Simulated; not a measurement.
Run report: Al23GaP24 (charge +1), geometry relaxation (part 1 of 4)

The run: geometry relaxation of Al23GaP24 (defect cell, 48 atoms in the cell, total charge +1). Method and program: DFT PBE, scalar-relativistic, plane waves, PAW, spin-polarised.

The structure derives from a Materials Project entry. It belongs to a series of runs on one base structure; here: Ga on a Al site (b), charge +1, atoms relaxed at the host's cell.

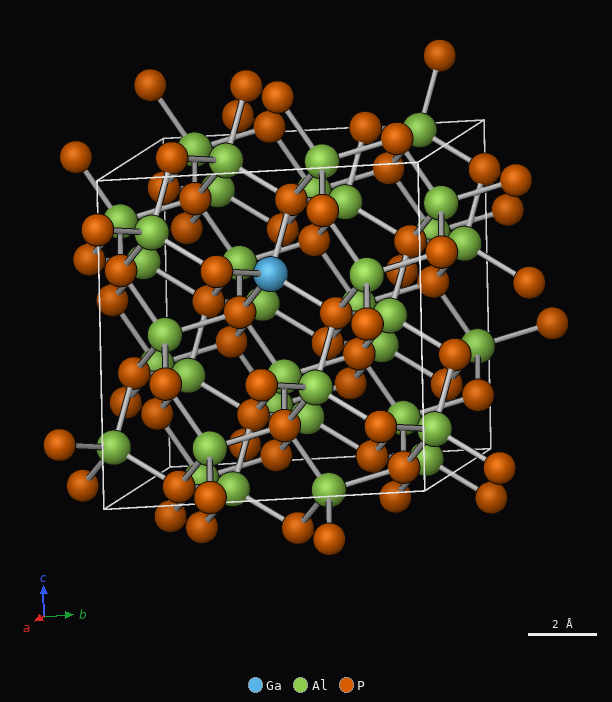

Fig. 1: The structure as given in the input (ball-and-stick view of the cell of the calculation, seen slightly off an axis; bonded neighbours outside the cell are drawn too). Near neighbours in the crystal (not all of them lie inside the picture): Ga has 4 P at 2.39 to 2.40 Å; Al has 4 P at 2.38 to 2.39 Å; P has 3 Al at 2.38 to 2.39 Å and 1 Ga at 2.39 to 2.40 Å; P has 4 Al at 2.38 to 2.39 Å.

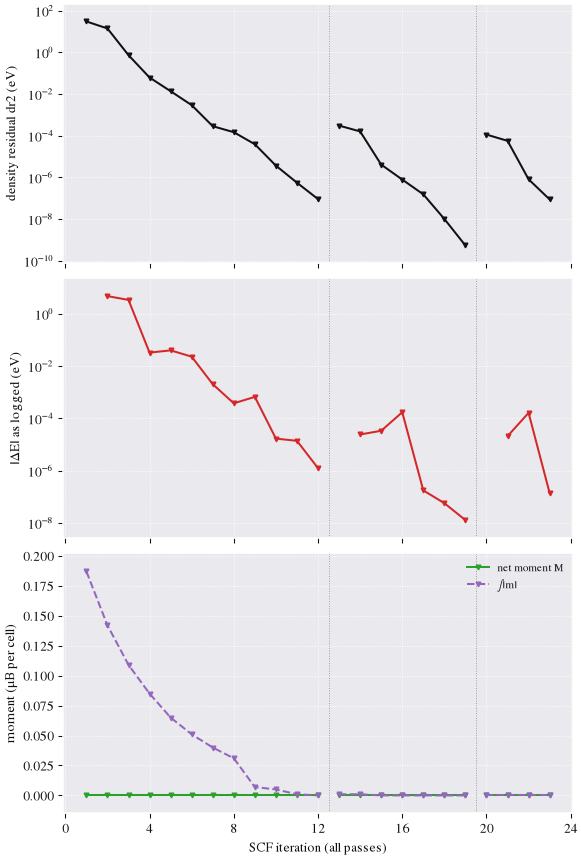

Fig. 2: Convergence of the self-consistent field: density residual dr2, size of the energy change and magnetic moment against the SCF iteration. The dotted lines part the SCF passes of the relaxation: geometry steps, rejected trials and re-solves on a re-selected basis. The passes take 12, 7 and 4 iterations. The net moment stays at 0.0 μB per cell, and ∫|m| falls to zero.

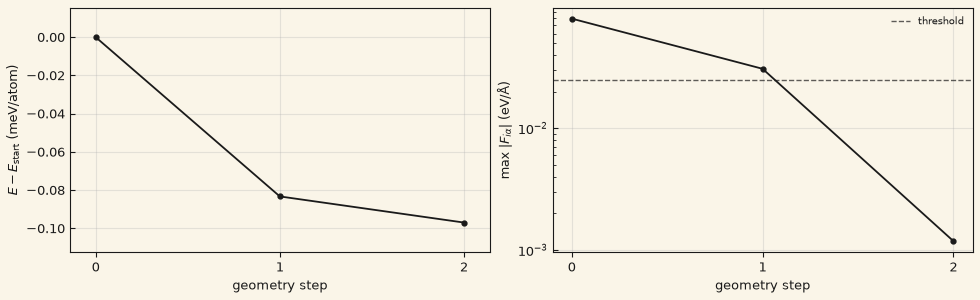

Fig. 3: Progress of the relaxation, step by step (the first geometry is step 0 here and step 1 in the log). The energy falls by 0.1 meV per atom in 2 geometry steps. Largest force component: 0.08 eV/Å at the start, 0.0012 eV/Å at the end. The atom that moves furthest is Ga1 (0.005 Å). Largest moves by element: Ga 0.005 Å, Al 0.004 Å, P 0.004 Å. The cell stays as it was. Among the contacts that change: Ga1–P25 2.395 → 2.386 Å, Al10–P34 2.392 → 2.386 Å. (Atoms are counted from 1 in the order of the input.)

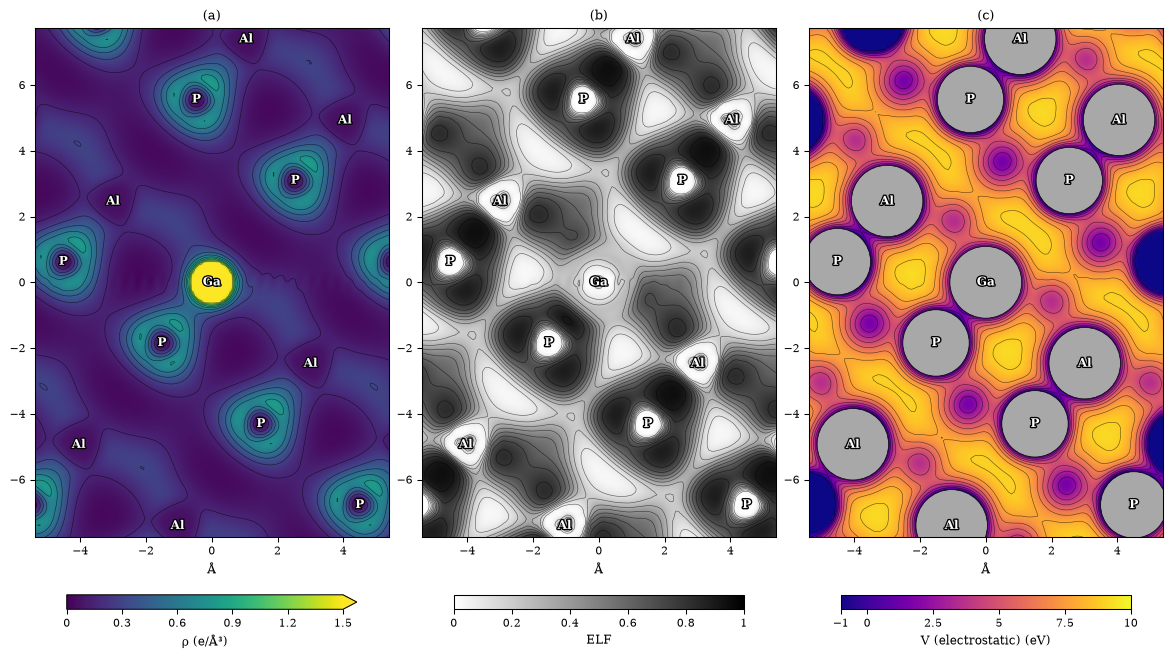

Fig. 4: (a) valence electron density; (b) ELF; (c) electrostatic potential (local pseudopotential plus Hartree) felt by an electron on the (101̄) plane of the calculation cell. Grey discs, where drawn, cover atomic cores. Atoms in the plane: Ga, Al and P. Al–P (2.39 Å): ρ at the midpoint is about 0.51 e/Å³; the ELF peaks at about 0.95 between the atoms (a covalent bond). Ga–P (2.39 Å): ρ at the midpoint is about 0.52 e/Å³; the ELF is about 0.75 at the midpoint. Away from the nuclei the density in this plane falls to 0.02 e/Å³ at its lowest. The strong features right at Ga lie inside the PAW spheres (semicore, d or f shells) and say nothing about bonding. Outside the cores the potential energy rises away from the atoms and is highest about 2.2 Å from the nearest atoms; outside the discs it spans about 10 eV, and its zero is arbitrary. In a PAW calculation such maps are meaningful between the atoms, not at the nuclei.

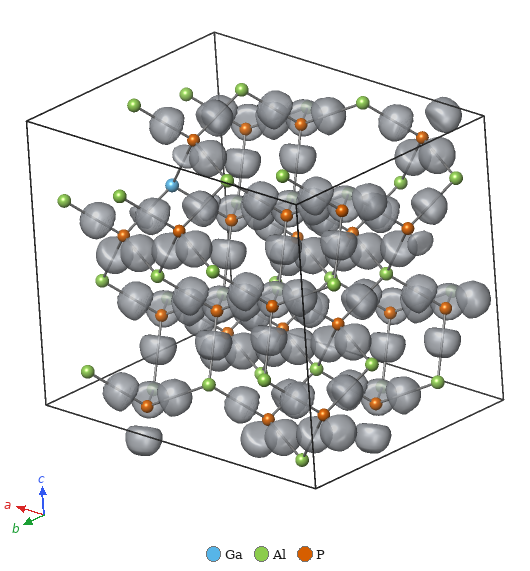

Fig. 5: Isosurface of the ELF at 0.85 (grey), seen at an oblique angle. Core shells and regions of very low density are left out. Sticks mark near contacts. The outline is the calculation cell. The ELF exceeds this value in 92 regions between bonded Al–P atoms (shared pairs) and four lobes of the valence shell of P pointing towards Ga, counted in one cell of 48 atoms. Along the contacts the grid gives the following. Al–P (2.38 Å): the ELF peaks at about 0.95 between the atoms, which marks a covalent bond. Ga–P (2.39 Å): the ELF is about 0.75 at the midpoint.

These pictures come from the run below.

Input:
```yaml
crystal:
  lattice:
    - [-7.7752448378, -1.0e-10, -6.3808424444]
    - [3.8876224188, 6.7335595502, -6.3808424444]
    - [3.887622419, -6.7335595501, -6.3808424444]
  atoms:
    - { symbol: Ga, position: [0.8330078518, 0.4996745184, 0.6663411851], spin: 0.2 }
    - { symbol: Al, position: [0.4999751724, 0.1666418391, 0.3333085058] }
    - { symbol: Al, position: [0.6667542338, 0.3332597218, 0.9999047294] }
    - { symbol: Al, position: [0.1665713961, 0.3334209005, 0.4999263885] }
    - { symbol: Al, position: [0.6665930551, 0.8332380628, 0.5000875672] }
    - { symbol: Al, position: [0.3333266085, 0.5000000858, 0.1666637802] }
    - { symbol: Al, position: [0.9998954138, 0.1667126094, 0.8333270525] }
    - { symbol: Al, position: [0.8333334191, 0.9999971136, 0.1666599419] }
    - { symbol: Al, position: [0.5000459427, 0.6666603859, 0.8332287471] }
    - { symbol: Al, position: [0.3333304469, 0.9999932752, 0.6666667524] }
    - { symbol: Al, position: [0.9999937192, 0.6665620804, 0.333379276] }
    - { symbol: Al, position: [0.1666654883, 0.833332155, 0.9999988216] }
    - { symbol: Al, position: [0.4998490623, 0.3333088331, 0.6667602586] }
    - { symbol: Al, position: [0.1666735595, 1.0000145493, 0.3333531068] }
    - { symbol: Al, position: [0.3333478827, 0.1666864401, 1.0000068929] }
    - { symbol: Al, position: [0.8334269253, 0.166515729, 0.4999754997] }
    - { symbol: Al, position: [0.3333092416, 0.6666845097, 0.5000131722] }
    - { symbol: Al, position: [1.000017843, 0.3333465055, 0.1666425749] }
    - { symbol: Al, position: [0.6666798388, 0.9999759083, 0.8333511763] }
    - { symbol: Al, position: [0.5000197735, 0.8333402262, 0.166681216] }
    - { symbol: Al, position: [0.1666812011, 0.5000740888, 0.8333689627] }
    - { symbol: Al, position: [1.0000356294, 0.8333478677, 0.6667407555] }
    - { symbol: Al, position: [0.6666421664, 0.5000935919, 0.3331823956] }
    - { symbol: Al, position: [0.8334074222, 0.6667022961, 1.0000145344] }
    - { symbol: P, position: [0.7078824374, 0.374549104, 0.5412157707], spin: 0.2 }
    - { symbol: P, position: [0.3750168968, 0.0416835635, 0.2083502302] }
    - { symbol: P, position: [0.5417030206, 0.2083095333, 0.8750432142] }
    - { symbol: P, position: [0.0417098809, 0.2083696872, 0.3749761999] }
    - { symbol: P, position: [0.5416428666, 0.7083765475, 0.3750363539] }
    - { symbol: P, position: [0.2083932209, 0.3750331687, 0.0416962683] }
    - { symbol: P, position: [0.8750179536, 0.0416848375, 0.7083914996] }
    - { symbol: P, position: [0.708366502, 0.8750296017, 0.0417265542] }
    - { symbol: P, position: [0.3750181708, 0.541724833, 0.708351287] }
    - { symbol: P, position: [0.208362935, 0.8750598875, 0.5416998354] }
    - { symbol: P, position: [0.8750581663, 0.5416846203, 0.2083515042] }
    - { symbol: P, position: [0.0417029677, 0.7083696344, 0.8750363011] }
    - { symbol: P, position: [0.3749487813, 0.2083943952, 0.5416861783] }
    - { symbol: P, position: [0.0416725611, 0.8749979019, 0.2084481944] }
    - { symbol: P, position: [0.2083312352, 0.0417815278, 0.8750058944] }
    - { symbol: P, position: [0.708352845, 0.0416154479, 0.3750610619] }
    - { symbol: P, position: [0.2083840843, 0.5417257845, 0.3750081733] }
    - { symbol: P, position: [0.8750591179, 0.2083415067, 0.0417174176] }
    - { symbol: P, position: [0.54167484, 0.875050751, 0.7083924512] }
    - { symbol: P, position: [0.3751148611, 0.7083392278, 0.0416645686] }
    - { symbol: P, position: [0.0418933921, 0.3749691329, 0.7084131083], spin: 0.2 }
    - { symbol: P, position: [0.875079775, 0.7085600588, 0.5416357996], spin: 0.2 }
    - { symbol: P, position: [0.5417277286, 0.3750195117, 0.2082821146] }
    - { symbol: P, position: [0.7083024662, 0.5417464416, 0.8752267254], spin: 0.2 }
  host:
    lattice:
      - [3.8876224189, 0.0, 0.0]
      - [-1.9438112095, 3.3667797751, 0.0]
      - [0.0, 0.0, 6.3808424444]
    atoms:
      - { symbol: Al, position: [0.3333333333, 0.6666666667, 4.68392e-05] }
      - { symbol: Al, position: [0.6666666667, 0.3333333333, 0.5000468392] }
      - { symbol: P, position: [0.3333333333, 0.6666666667, 0.3749531608] }
      - { symbol: P, position: [0.6666666667, 0.3333333333, 0.8749531608] }
total_charge: 1
basis:
  ecutwfc: 420
  xc_grid: 2
kpoints:
  mp_grid: { grid: [2, 2, 2], shift: [0.5, 0.5, 0.5] }
hamiltonian:
  xc: pbe
scf:
  occupations: { method: gaussian, width: 0.01 }
output:
  forces: true
  stress: false
  eigenvalues: true
  populations: true
  charged_corrections:
    defect_position: [0.83331772, 0.49998439, 0.66665105]
    epsilon: [[10.2174, 0.0, 0.0], [0.0, 10.2174, 0.0], [0.0, 0.0, 10.9919]]
  write_density: true
  write_potential: true
  elf: true
  volumetric_format: npy
magnetization:
  spin_polarized: true
relax:
  adjacent_minimum: "off"
  f_tol: 0.025
  max_steps: 45
```

Run as:
```bash
dft run input.yaml --threads 4 --pin off --max-ram 6144MiB --backend cpu --events-out ev --progress --plain --runs-dir out
```

Output:
```
Engine: dft, aarch64-unknown-linux-gnu
Pseudopotentials: kind: paw
Pseudopotential: Ga, paw, valence charge 13, recommended cutoff 420 eV (normal), Ga.paw
Pseudopotential: Al, paw, valence charge 3, recommended cutoff 420 eV (normal), Al.paw
Pseudopotential: P, paw, valence charge 5, recommended cutoff 420 eV (normal), P.paw
Functional definition: PBE
  parameter kappa = 0.804
  parameter beta = 0.06672455060314922
  exchange = pbe_x(kappa = kappa, mu = beta*pi^2/3)
  correlation = pbe_c(beta = beta)
Crystal: 48 atoms, lattice volume = 1002.208 Å³
Basis set: ecut = 420 eV, 19545 PW (Γ), exchange–correlation on 144×144×144 points (8 copies of the dense FFT grid, shifted against one another)
Bands: 149, of which v1, the nominal top of the filled ones, is band 101 counted from 1 (100 counted from 0)
Symmetry: 3 space group operations
Space group: R3 (ITA 146), of the structure as read, at distance tolerance 1.0e-4 Å
Magnetic group: BNS 146.10 (UNI 1240), of the structure as read, at distance tolerance 1.0e-4 Å
k-points: 2 of 8 (time reversal used)
Non-local potential: Ga, projectors of the file, l = 0: 2, l = 1: 2, l = 2: 3, l = 3: 1
Non-local potential: Al, projectors of the file, l = 0: 2, l = 1: 2, l = 2: 1
Non-local potential: P, projectors of the file, l = 0: 2, l = 1: 2, l = 2: 2
PAW form: soft (Blöchl's): semilocal exchange-correlation on the pseudo side does not see the compensation charge
PAW one-centre angular grid: Ga, 590 points (default); XC on 64 Gauss nodes
PAW one-centre angular grid: Al, 110 points (default); XC on 64 Gauss nodes
PAW one-centre angular grid: P, 110 points (default); XC on 64 Gauss nodes
Initial density: superposition of atomic densities (chi_scale 0.1, normalization cell)
Starting moments: Σ|m| = 1 μB on 5 of 48 sites
Initial wavefunctions: pseudopotential atomic-orbital guess
Functional: x = pbe(κ = 0.804, μ = 0.2195149727645171), c = pbe(β = 0.06672455060314922)
SCF iter   1: F=—  HF=-34324.451214 eV  |F-HF|=—  |Δ(HF+E_count)|=         —  Δρ=2.40e-2 (↑2.29e-2 ↓2.40e-2)  dr2=3.02e1  dr2_m=9.87e-2  M=0.000 μB ∫|m|=0.187 μB  β_m=0.30  ethr=3.10e-3  ⟨swp⟩=7.0  Hψ=2980  notcnv=0  defer=40
preconditioner: auto → Resta (q_TF=auto, 2.087 Å⁻¹)  ε∞=4.3  [insulator: Δε(μ)=0.055 eV  Ē_g=9.141 eV  σ=0.010 eV  W_gap=1.00  n_scr=154 (ndim 8)  ℏωp=16.6 eV  f_vac=0.000  D(μ)=0.03/eV (n_scr^D=0)  ε∞_Penn≈4.3]
spin=Collinear: Resta preconditioning applied to the charge; magnetization (m = ρ↑ − ρ↓) channel mixes plain (no charge-response kernel on spin).
SCF iter   2: F=—  HF=-34319.704891 eV  |F-HF|=—  |Δ(HF+E_count)|=    4.75e0  Δρ=1.69e-2 (↑1.62e-2 ↓1.69e-2)  dr2=1.39e1  dr2_m=4.98e-2  M=0.000 μB ∫|m|=0.142 μB  β_m=0.30  ethr=3.10e-3  ⟨swp⟩=3.0  Hψ=1083  notcnv=0  defer=163
SCF iter   3: F=—  HF=-34316.329810 eV  |F-HF|=—  |Δ(HF+E_count)|=    3.38e0  Δρ=4.92e-3 (↑4.92e-3 ↓4.91e-3)  dr2=7.29e-1  dr2_m=2.52e-2  M=0.000 μB ∫|m|=0.109 μB  β_m=0.30  ethr=3.10e-3  ⟨swp⟩=3.0  Hψ=872  notcnv=0  defer=163
SCF iter   4: F=—  HF=-34316.297062 eV  |F-HF|=—  |Δ(HF+E_count)|=   3.27e-2  Δρ=1.76e-3 (↑1.76e-3 ↓1.58e-3)  dr2=6.17e-2  dr2_m=1.27e-2  M=0.000 μB ∫|m|=0.085 μB  β_m=0.30  ethr=3.63e-4  ⟨swp⟩=2.2  Hψ=936  notcnv=0  defer=163
SCF iter   5: F=—  HF=-34316.336882 eV  |F-HF|=—  |Δ(HF+E_count)|=   3.98e-2  Δρ=1.13e-3 (↑1.13e-3 ↓9.91e-4)  dr2=1.36e-2  dr2_m=6.49e-3  M=0.000 μB ∫|m|=0.065 μB  β_m=0.30  ethr=3.07e-5  ⟨swp⟩=2.5  Hψ=844  notcnv=0  defer=163
SCF iter   6: F=—  HF=-34316.359745 eV  |F-HF|=—  |Δ(HF+E_count)|=   2.29e-2  Δρ=7.79e-4 (↑5.24e-4 ↓7.79e-4)  dr2=2.92e-3  dr2_m=3.32e-3  M=0.000 μB ∫|m|=0.051 μB  β_m=0.30  ethr=6.78e-6  ⟨swp⟩=4.0  Hψ=943  notcnv=0  defer=163
SCF iter   7: F=—  HF=-34316.357717 eV  |F-HF|=—  |Δ(HF+E_count)|=   2.03e-3  Δρ=4.79e-4 (↑4.01e-4 ↓4.79e-4)  dr2=2.85e-4  dr2_m=1.71e-3  M=0.000 μB ∫|m|=0.040 μB  β_m=0.30  ethr=1.45e-6  ⟨swp⟩=2.0  Hψ=857  notcnv=0  defer=163
Mixer restart at iter 7: flushing history
spin-set hold released at iteration 7 (site moments contracting): the magnetisation degrees of freedom join the quasi-Newton model from the next iteration; the mixer history was flushed
SCF iter   8: F=—  HF=-34316.358092 eV  |F-HF|=—  |Δ(HF+E_count)|=   3.75e-4  Δρ=3.31e-4 (↑3.03e-4 ↓3.31e-4)  dr2=1.47e-4  dr2_m=8.84e-4  M=0.000 μB ∫|m|=0.031 μB  β_m=0.65  ethr=1.42e-7  ⟨swp⟩=2.0  Hψ=829  notcnv=0  defer=163
SCF iter   9: F=—  HF=-34316.358755 eV  |F-HF|=—  |Δ(HF+E_count)|=   6.63e-4  Δρ=5.27e-5 (↑3.68e-5 ↓5.27e-5)  dr2=3.88e-5  dr2_m=7.13e-6  M=0.000 μB ∫|m|=0.007 μB  β_m=0.55  ethr=7.33e-8  ⟨swp⟩=2.0  Hψ=833  notcnv=0  defer=163
SCF iter  10: F=—  HF=-34316.358738 eV  |F-HF|=—  |Δ(HF+E_count)|=   1.68e-5  Δρ=1.67e-5 (↑1.59e-5 ↓1.67e-5)  dr2=3.65e-6  dr2_m=1.86e-6  M=0.000 μB ∫|m|=0.005 μB  β_m=0.78  ethr=7.77e-9  ⟨swp⟩=25.0  Hψ=7686  notcnv=0
SCF iter  11: F=—  HF=-34316.358752 eV  |F-HF|=—  |Δ(HF+E_count)|=   1.38e-5  Δρ=4.09e-6 (↑4.09e-6 ↓3.95e-6)  dr2=5.55e-7  dr2_m=8.28e-8  M=0.000 μB ∫|m|=0.001 μB  β_m=0.89  ethr=1.82e-9  ⟨swp⟩=12.0  Hψ=4527  notcnv=0
SCF iter  12: F=-34316.358753 eV  HF=-34316.358753 eV  |F-HF|=3.30e-9  |Δ(HF+E_count)|=   1.24e-6  Δρ=9.27e-7 (↑8.90e-7 ↓9.27e-7)  dr2=9.06e-8  dr2_m=6.97e-10  M=0.000 μB ∫|m|=0.000 μB  ethr=2.76e-10  ⟨swp⟩=10.2  Hψ=3967  notcnv=0
WARN: the starting moments were not kept: the SCF closed with an absolute magnetisation of 1.0e-4 μB, where they sum to 1 μB in size (5 sites). That is at most 0.1 of that sum. Measured as dr2_m measures the in/out step, that magnetisation stands 1.5e-10 eV from none, at or under the dr2_threshold of 1.6e-5 eV: it is no larger than a step whose dr2_m would equal this threshold. The system may hold no moment; this SCF shows only that its start led to no more than that. To try another start: raise the starting moments (crystal.atoms[].spin, magnetization.per_species, magnetization.initial_magnetization, or on a non-collinear deck that types none of these the spinor_matrix: blocks that start its atoms; where the total moment is fixed, keep their sum and leave initial_magnetization as it is; typed ones take the place of any that the run laid by itself, positive ones on a crystal's lanthanoids without a Hubbard term where scf.initial_density.shell_occupations: [] is typed) or, if the notice of its spin-set hold's release reads "site moments contracting" or "site moments show no strong build", lengthen the hold (scf.mixing.spin_hold: { on: { confirm: 4 } }). Each may lead to a state that holds a moment. A second SCF, from the converged charge density, with the starting moments and any scf.initial_density.shell_occupations laid on it anew, would have followed, and was not run: the deck does not ask for one (magnetization.retry_lost_moments is false, the default). To let it run, set magnetization.retry_lost_moments: true and run the deck again, where that key's refused combinations let it; where memory then withholds it, that run's warning says so.
SCF 1 converged in 12 iterations: F = -34316.358753 eV  dr2 = 9.06e-8
  greatest PAW one-centre occupation: 0.994 electrons in one spin orbital (limit 2), on the Ga atom at site 0 (counted from 0), in its partial waves of l = 2
relax step   1: F+E_penalty+E_count = -34316.35875328 eV  Δ(F+E_penalty+E_count) = +0.000e0 eV  max|allowed force component| = 7.956e-2 eV/Å  Δτ_max = 0.0000 Å  (12 SCF iters, dr2 threshold 1.56e-5 eV, accepted)
Initial density: handed on by an earlier stage of this run
Starting moments: Σ|m| = 1 μB on 5 of 48 sites; this step starts from the density that it was given
Initial wavefunctions: those handed on with the density
iter 1 solved again at ethr=1.26e-7 eV; its pass at ethr=3.10e-3 eV (dr2=2.52e-4 eV) is discarded
```

The PBE relaxation behind this (48 atoms in its input) took 2.2 min (wall time) on 4 threads of Arm Neoverse V1, with a peak memory of 3 GiB. The machine was shared, so the time is rough. The program was a development build.
